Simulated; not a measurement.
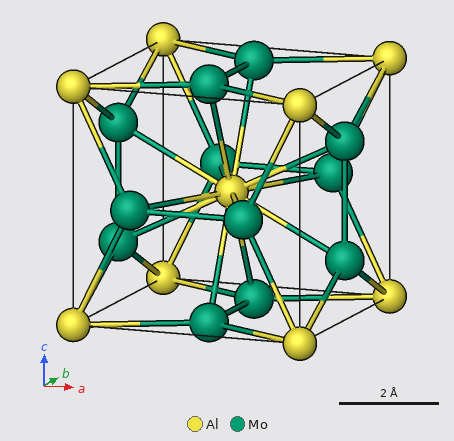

Drawn in the ball-and-stick manner and seen slightly off an axis. The lines enclose the conventional unit cell; boundary atoms appear with their images. Cell: a = 4.97 Å, b = 4.97 Å, c = 4.97 Å, α = 90.00°, β = 90.00°, γ = 90.00°.

Origin of the cell: a structure listed in the Materials Project. Earlier steps of the study may have refined or changed the cell and positions. An electronic-structure calculation with the program was run on it.

Q: Describe the arrangement of the atoms.

A: The stoichiometry is AlMo3. The space group is Pm-3n (No. 223); the lattice is primitive cubic. In terms of structure types, this is Cr₃Si (A15) type. Cell content: 2 Al, 6 Mo, that is 2 formula units. The Al atoms are each bonded to twelve Mo at about 2.8 Å. Mo bonds to four Al and two Mo (about 2.8 Å to Al, 2.5 Å to Mo). Some metal-metal contacts may not be counted. The bonds build a three-dimensional framework.

The calculation used DFT r2SCAN, scalar-relativistic, plane waves, PAW, with a basis cut at 500 eV, an 8×8×8 grid in reciprocal space, Gaussian smearing of 0.1 eV, no spin polarisation.

Q: What does the calculation say: metal or gapped?

A: No gap: in this calculation bands cross the Fermi level.

Q: What net charge does each kind of atom have (Bader)?

A: Al +1.03 e; Mo -0.34 e.

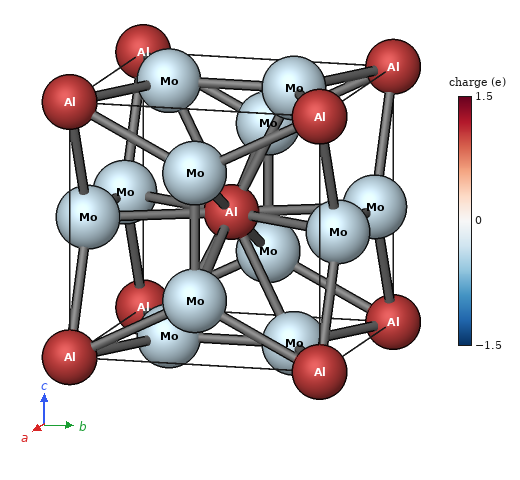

The atoms coloured by those charges. The run's cell of 8 atoms is drawn.

Q: Is the structure relaxed at this level of theory?

A: No. All forces vanish to within 0.01 eV/Å. The pressure is -2.9 GPa, so the cell would contract.

Timing: the r2SCAN single point behind this (8 atoms in its input) took 97 s of wall time on one thread of Intel Xeon 6975P-C (Granite Rapids), with a peak memory of 0.93 GiB. Command: `dft run input.yaml --threads 1 --pin off --max-ram 2560MiB --backend cpu --events-out ev --progress --plain --runs-dir out`. The host was shared, and the program was a development build.
